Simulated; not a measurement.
Run report: TaN, band-structure calculation

System: TaN (P1, 6 atoms in the cell).
Method: DFT, PBE, all-electron LAPW, scalar-relativistic, no spin polarisation.

The structure derives from an entry of the Crystallography Open Database. It belongs to a series of runs on one base structure; here: equal xy, yz and zx shear strains of -3 %. Figures and captions count atoms from 1; the log counts them from 0 in places.

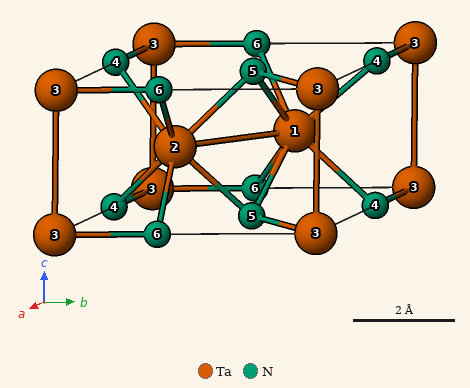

*The input geometry (ball-and-stick view of the cell of the calculation, seen slightly off an axis; atoms are numbered from 1 in the order of the input).*

## Results in brief

- outcome: converged
- space group (tolerance 0.01 Å): P1 (1)
- electrons in bands: 156
- free energy: −1278184.5492 eV
- Fermi energy: 24.656 eV
- pressure: 5.85 GPa
- electronic character: metal
- largest force (length of the vector): 0.408 eV/Å
- hardware: 2 threads of Intel Xeon (Granite Rapids), 64 GiB of memory available, shared host
- wall time: 6.2 min (CPU time 12 min)
- peak memory: 2.3 GiB

Spin–orbit coupling is left out, which matters for Ta. The cell is under a pressure of 5.9 GPa at this level, so it is not at its volume of zero pressure.

## The input
```yaml
crystal:
  lattice:
    - [5.1960008669, -0.077940013, -0.077940013]
    - [-2.6654984646, 4.5388387553, -0.0285280247]
    - [-0.043665, -0.043665, 2.911]
  atoms:
    - { symbol: Ta, position: [0.3333333333, 0.6666666667, 0.5] }
    - { symbol: Ta, position: [0.6666666667, 0.3333333333, 0.5] }
    - { symbol: Ta, position: [0.0, 0.0, 0.0] }
    - { symbol: "N", position: [0.39285, 0.0, 0.0] }
    - { symbol: "N", position: [0.60715, 0.60715, 0.0] }
    - { symbol: "N", position: [0.0, 0.39285, 0.0] }
kpoints:
  mp_grid: { grid: [6, 6, 9] }
  band_path:
    path:
      - [0.0, 0.0, 0.0]
      - [0.0, 0.0, 0.5]
      - [-0.5, 0.5, 0.0]
      - [0.0, 0.0, 0.0]
      - [0.0, -0.5, 0.0]
      - [-0.5, 0.0, 0.5]
      - [0.0, 0.0, 0.0]
      - [-0.5, 0.0, 0.0]
      - [0.0, -0.5, 0.5]
    npoints: 5
scf:
  occupations: { method: fermi_dirac, width: 0.01 }
hamiltonian:
  xc: pbe
  pseudopotentials: { kind: all_electron, lapw: { basis_error: 0.001 } }
output:
  forces: true
  stress: true
  eigenvalues: true
```

Run as:
```bash
dft run input.yaml --threads 2 --pin off --max-ram 6144MiB --backend cpu --events-out ev --progress --plain --runs-dir out
```

## Log
```
LAPW: plane waves up to 10.718 Å⁻¹, error target 1.0e-3 eV per atom; small_component_spin mean_spin; N in spheres of 0.840 Å, 7 of its electrons in bands, Dirac shells []; Ta in spheres of 1.175 Å, 45 of its electrons in bands, Dirac shells [] (how accurate: hamiltonian.pseudopotentials.lapw.basis_error, Limitations)
Engine: dft, x86_64-unknown-linux-gnu
Pseudopotentials: kind: all_electron
Pseudopotential: Ta, LAPW, valence charge 45, lapw/all_electron/scalar/gaussian/Ta, Koelling and Harmon's equation, gaussian nucleus
Pseudopotential: N, LAPW, valence charge 7, lapw/all_electron/scalar/gaussian/N, Koelling and Harmon's equation, gaussian nucleus
Functional definition: PBE
  parameter kappa = 0.804
  parameter beta = 0.06672455060314922
  exchange = pbe_x(kappa = kappa, mu = beta*pi^2/3)
  correlation = pbe_c(beta = beta)
Crystal: 6 atoms, lattice volume = 68.017 Å³
Basis set: ecut = 437.65279973428966 eV, 1401 PW (Γ), exchange–correlation at level 2
Bands: 94, of which v1, the nominal top of the filled ones, is band 78 counted from 1 (77 counted from 0)
Symmetry: 1 space group operations
Space group: P1 (ITA 1), of the structure as read, at distance tolerance 4.1e-5 Å
k-points: 164 of 324 (time reversal used)
Non-local potential: Ta, projectors of the file, none
Non-local potential: N, projectors of the file, none
Initial density: superposition of atomic densities (chi_scale 0.1, normalization cell, long waves kept (reshape's long-wave potential 0.02 eV rms))
Initial wavefunctions: plane waves of lowest kinetic energy (no species holds an atomic orbital)
Functional: x = pbe(κ = 0.804, μ = 0.2195149727645171), c = pbe(β = 0.06672455060314922)
iter 1 solved again at ethr=1.10e-2 eV; its pass at ethr=1.00e-1 eV (dr2=1.71e1 eV) is discarded
SCF iter   1: F=—  HF=-1278190.656288 eV  |F-HF|=—  |Δ(HF+E_count)|=         —  Δρ=1.45e-1  dr2=1.71e1  ethr=1.10e-2  ⟨swp⟩=2.0  Hψ=94110  notcnv=0
preconditioner: auto → Resta (q_TF=auto, 3.133 Å⁻¹)  ε∞=4.3  [insulator: Δε(μ)=0.033 eV  Ē_g=23.387 eV  σ=0.010 eV  W_gap=0.61  n_scr=32 (ndim 8)  ℏωp=42.7 eV  f_vac=0.000  D(μ)=0.77/eV (n_scr^D=6)  ε∞_Penn≈4.3]
iter 2 solved again at ethr=1.55e-4 eV; its pass at ethr=1.10e-2 eV (dr2=2.42e-1 eV) is discarded
SCF iter   2: F=—  HF=-1278184.769747 eV  |F-HF|=—  |Δ(HF+E_count)|=    5.89e0  Δρ=2.83e-2  dr2=2.42e-1  ethr=1.55e-4  ⟨swp⟩=2.0  Hψ=78311  notcnv=0
preconditioner: auto → Kerker (q_TF=auto, 3.133 Å⁻¹)  [metal: Δε(μ)=0.018 eV  Ē_g=24.294 eV  σ=0.010 eV  W_gap=0.39  n_scr=32 (ndim 8)  ℏωp=42.7 eV  f_vac=0.000  D(μ)=0.88/eV (n_scr^D=6)]
SCF iter   3: F=—  HF=-1278184.643546 eV  |F-HF|=—  |Δ(HF+E_count)|=         —  Δρ=2.98e-2  dr2=7.16e-1  ethr=1.55e-4  ⟨swp⟩=3.0  Hψ=51720  notcnv=0
the basis was enlarged: its passes take 1.4 MiB over the memory plan, 2 of 2 planned eigensolver slots
SCF iter   4: F=—  HF=-1278184.650693 eV  |F-HF|=—  |Δ(HF+E_count)|=   7.15e-3  Δρ=9.59e-3  dr2=7.08e-2  ethr=1.55e-4  ⟨swp⟩=2.2  Hψ=48766  notcnv=0
SCF iter   5: F=—  HF=-1278184.549815 eV  |F-HF|=—  |Δ(HF+E_count)|=   1.01e-1  Δρ=3.83e-3  dr2=5.99e-3  ethr=4.54e-5  ⟨swp⟩=2.0  Hψ=48711  notcnv=0
SCF iter   6: F=—  HF=-1278184.549802 eV  |F-HF|=—  |Δ(HF+E_count)|=   1.32e-5  Δρ=1.68e-3  dr2=2.63e-3  ethr=3.84e-6  ⟨swp⟩=2.3  Hψ=48776  notcnv=0
SCF iter   7: F=—  HF=-1278184.549219 eV  |F-HF|=—  |Δ(HF+E_count)|=   5.83e-4  Δρ=6.33e-4  dr2=3.07e-4  ethr=1.68e-6  ⟨swp⟩=2.0  Hψ=46091  notcnv=0
SCF iter   8: F=—  HF=-1278184.549266 eV  |F-HF|=—  |Δ(HF+E_count)|=   4.74e-5  Δρ=2.32e-4  dr2=6.10e-5  ethr=1.97e-7  ⟨swp⟩=2.0  Hψ=46098  notcnv=0
SCF iter   9: F=—  HF=-1278184.549194 eV  |F-HF|=—  |Δ(HF+E_count)|=   7.16e-5  Δρ=9.21e-5  dr2=5.25e-6  ethr=3.91e-8  ⟨swp⟩=2.0  Hψ=46091  notcnv=0
SCF iter  10: F=—  HF=-1278184.549194 eV  |F-HF|=—  |Δ(HF+E_count)|=   4.79e-7  Δρ=3.51e-5  dr2=9.49e-7  ethr=3.37e-9  ⟨swp⟩=2.0  Hψ=46091  notcnv=0
SCF iter  11: F=—  HF=-1278184.549194 eV  |F-HF|=—  |Δ(HF+E_count)|=   8.75e-8  Δρ=1.80e-5  dr2=2.73e-7  ethr=6.08e-10  ⟨swp⟩=2.0  Hψ=46095  notcnv=0
SCF iter  12: F=-1278184.549194 eV  HF=-1278184.549194 eV  |F-HF|=2.12e-8  |Δ(HF+E_count)|=   2.26e-8  Δρ=5.44e-6  dr2=2.89e-8  ethr=1.75e-10  ⟨swp⟩=2.0  Hψ=46096  notcnv=0
SCF 1 converged in 12 iterations: F = -1278184.549194 eV  dr2 = 2.89e-8
```

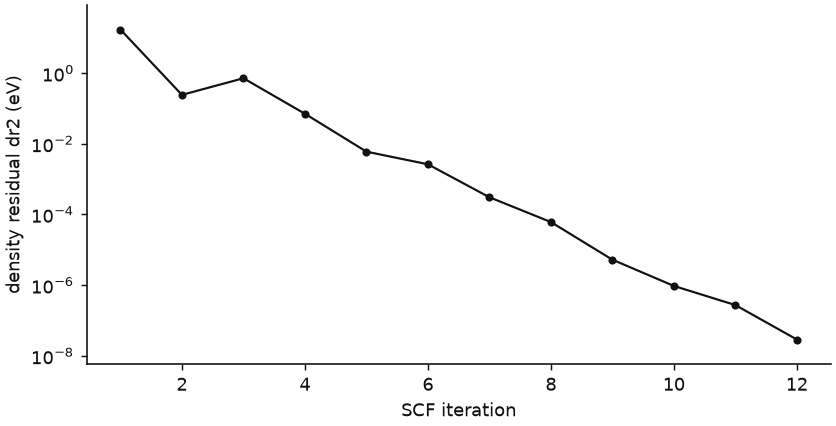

*Convergence of the self-consistent field: density residual dr2 against the SCF iteration.*

The residual comes down, with one marked jump up, by a factor of about 3, at step 3.

```
NSCF: frozen V_eff on 41 k-points
SCF converged after 12 iterations
Free energy (F): -1278184.549194 eV
Harris-Foulkes:  -1278184.549194 eV  (|F-HF|=2.12e-8)
Internal energy: -1278184.548914 eV  (E = F + TS)
E sigma→0 (E₀):  -1278184.549054 eV
Entropy (-TS):   -0.000280 eV (-0.047 meV/atom)
Fermi energy:    24.655626 eV
--- Per-component energies (eV) ---
  E_band       = -17469.042186
  E_kinetic    = 1426276.464707
  E_xc         = -26437.292398
  E_electrostatic = -2678023.721223  (all electrons and nuclei)
  E_smearing   = -0.000280  (= −TS)
  E_closure    = 0.000000  (closes the sum)
  E_atoms      = -1278123.336214  (free atoms, spherical and without spin; not in F)
  Σ components = -1278184.549194   (vs F -1278184.549194, Δ=0.00e0)
  Basis errors (estimates in eV, not in F): energy 4.4e-4 per atom: plane waves 4.0e-4 (2.3e-4 summed), levels above the bands 0.0e0, relativity 2.6e-8, radial functions 4.7e-5, core shells 8.3e-11; eigenvalues (radial functions only) 2.4e-6; not estimated: angular momenta, meshes, grids; target (lapw.basis_error) 1.0e-3; muffin-tin radii N 0.840 Å, Ta 1.175 Å
--- Forces (eV/Å), atoms counted from 1 ---
  atom   1  Ta     0.20415831     0.19657816     0.07526000
  atom   2  Ta    -0.19610623     0.18079667     0.02257460
  atom   3  Ta     0.02325912     0.40693948    -0.00103172
  atom   4  N      0.00144595    -0.21818815    -0.15114239
  atom   5  N     -0.05343853    -0.30839637     0.13090532
  atom   6  N      0.02067908    -0.25773285    -0.07656664
  max |Σ_I F_I| component: 3.06e-6 eV/Å
--- Stress (GPa, compression-positive) ---
        6.090396       6.103888       6.259270
        6.103888       6.061923       6.273990
        6.259270       6.273990       5.408430
  P = ⅓ Tr σ = 5.8536 GPa (58.536 kbar)
--- Band table (eV; the first three rows and the last of 164) ---
  k-point 0: bands = ["-511.4491", "-511.4491", "-510.8621", "-371.9786", "-371.9784", "-371.9753", "-371.9752", "-371.9555", "-371.9555", "-371.3928", "-371.3905", "-371.3611", "-353.1311", "-353.1096", "-353.0888", "-193.5404", "-193.5403", "-193.5376", "-193.5376", "-193.5244", "-193.5241", "-193.5215", "-193.5213", "-193.5052", "-193.5052", "-192.9524", "-192.9501", "-192.9361", "-192.9327", "-192.9056", "-44.6666", "-44.6213", "-44.0344", "-11.5021", "-11.4847", "-11.1465", "-11.1373", "-10.9666", "-10.8596", "-10.7061", "-10.6963", "-10.0876", "3.5423", "3.5452", "3.5489", "3.5577", "3.5595", "3.5686", "3.5729", "3.5760", "3.5788", "3.5816", "3.6018", "3.6046", "3.6083", "3.6262", "4.1103", "4.1462", "4.1692", "4.1701", "4.1818", "4.1847", "4.2356", "6.3864", "9.0356", "9.1092", "15.3297", "18.0514", "18.1845", "18.2443", "18.8972", "18.9678", "19.5436", "19.8172", "20.4442", "21.3390", "22.7928", "23.7745", "23.7872", "25.2685", "25.2919", "26.5520", "26.5866", "26.6599", "27.1794", "27.8505", "27.9949", "29.7869", "30.0241", "31.6135", "31.6578", "33.6991", "34.2516", "34.4609"]
  k-point 1: bands = ["-511.4491", "-511.4491", "-510.8621", "-371.9786", "-371.9784", "-371.9753", "-371.9752", "-371.9555", "-371.9555", "-371.3928", "-371.3905", "-371.3611", "-353.1311", "-353.1096", "-353.0888", "-193.5404", "-193.5403", "-193.5376", "-193.5376", "-193.5244", "-193.5241", "-193.5215", "-193.5213", "-193.5052", "-193.5052", "-192.9524", "-192.9501", "-192.9361", "-192.9327", "-192.9056", "-44.6613", "-44.6163", "-44.0298", "-11.4849", "-11.4678", "-11.1292", "-11.1203", "-11.0700", "-10.9535", "-10.7040", "-10.6963", "-10.1684", "3.5440", "3.5462", "3.5495", "3.5588", "3.5618", "3.5698", "3.5733", "3.5765", "3.5800", "3.5824", "3.6016", "3.6023", "3.6050", "3.6204", "4.1120", "4.1463", "4.1695", "4.1700", "4.1836", "4.1867", "4.2298", "6.6144", "8.9757", "9.0427", "15.7371", "17.8490", "17.9657", "18.4206", "18.7813", "18.8855", "19.5103", "19.7126", "19.8121", "21.7992", "23.2876", "23.3065", "23.3848", "25.8639", "25.8976", "26.5570", "26.6803", "26.8242", "27.4319", "27.8823", "28.0567", "29.6567", "29.8790", "31.2283", "31.3026", "33.9564", "34.9011", "34.9936"]
  k-point 2: bands = ["-511.4491", "-511.4491", "-510.8621", "-371.9786", "-371.9784", "-371.9753", "-371.9752", "-371.9555", "-371.9555", "-371.3928", "-371.3905", "-371.3611", "-353.1311", "-353.1096", "-353.0888", "-193.5404", "-193.5403", "-193.5376", "-193.5376", "-193.5244", "-193.5241", "-193.5215", "-193.5213", "-193.5052", "-193.5052", "-192.9524", "-192.9501", "-192.9361", "-192.9327", "-192.9056", "-44.6480", "-44.6035", "-44.0183", "-11.4413", "-11.4249", "-11.3324", "-11.1858", "-11.0833", "-11.0660", "-10.7009", "-10.6982", "-10.3683", "3.5422", "3.5430", "3.5521", "3.5629", "3.5673", "3.5703", "3.5773", "3.5793", "3.5836", "3.5870", "3.5919", "3.6019", "3.6051", "3.6071", "4.1154", "4.1466", "4.1691", "4.1691", "4.1894", "4.1927", "4.2160", "7.2208", "8.8168", "8.8671", "16.8192", "17.3524", "17.4517", "17.9939", "18.6220", "18.6502", "19.3293", "19.4158", "19.5820", "22.7746", "22.8662", "23.1207", "24.6521", "26.0511", "26.2431", "26.6811", "26.8409", "27.3877", "28.0401", "28.3136", "28.5282", "29.5232", "29.6043", "30.6467", "30.7139", "34.3321", "35.2448", "35.4263"]
  k-point 163: bands = ["-511.4491", "-511.4491", "-510.8621", "-371.9786", "-371.9784", "-371.9753", "-371.9752", "-371.9555", "-371.9555", "-371.3928", "-371.3905", "-371.3611", "-353.1311", "-353.1096", "-353.0888", "-193.5404", "-193.5403", "-193.5376", "-193.5376", "-193.5244", "-193.5241", "-193.5215", "-193.5213", "-193.5052", "-193.5052", "-192.9524", "-192.9501", "-192.9361", "-192.9327", "-192.9056", "-44.6108", "-44.5916", "-43.9967", "-11.7603", "-11.6603", "-11.3813", "-11.2605", "-11.0936", "-10.9277", "-10.7428", "-10.6860", "-10.6731", "3.5224", "3.5332", "3.5515", "3.5622", "3.5705", "3.5773", "3.5810", "3.5831", "3.5872", "3.5895", "3.6010", "3.6025", "3.6034", "3.6126", "4.1173", "4.1466", "4.1655", "4.1664", "4.1911", "4.2020", "4.2073", "8.2532", "8.6348", "8.8687", "16.1366", "16.6475", "17.0942", "17.3209", "17.7672", "18.3988", "19.3299", "19.7802", "20.7602", "21.5547", "22.8046", "23.8313", "25.3083", "26.0260", "27.6846", "27.9955", "28.1565", "28.2887", "28.7913", "29.2155", "30.0724", "30.3763", "30.6193", "31.1184", "31.7533", "33.5096", "33.8711", "34.6231"]
```

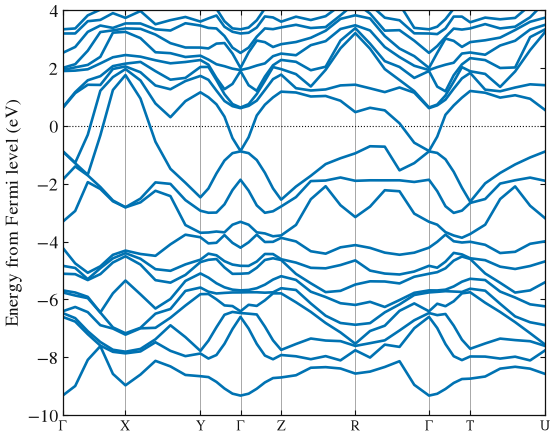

*Band structure along Γ–X–Y–Γ–Z–R–Γ–T–U, with energies from the Fermi level.*

Bands cross the Fermi level: a metal at this level of theory.

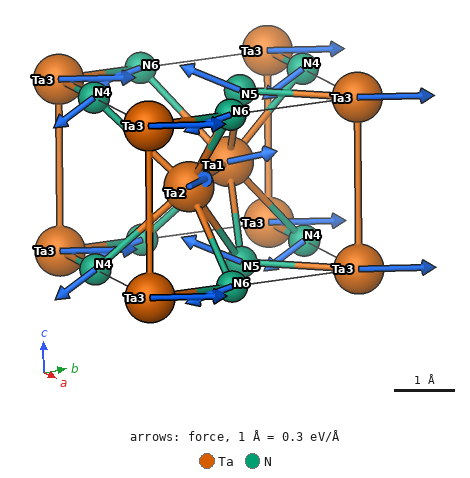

*Forces on the atoms as blue arrows (ball-and-stick view of the cell of the calculation, seen slightly off an axis; atoms are numbered from 1 in the order of the input).*

The largest act on Ta3 (0.41 eV/Å); N5 (0.34 eV/Å); Ta1 (0.29 eV/Å); N6 (0.27 eV/Å), among others. The geometry is not a stationary point of this energy.
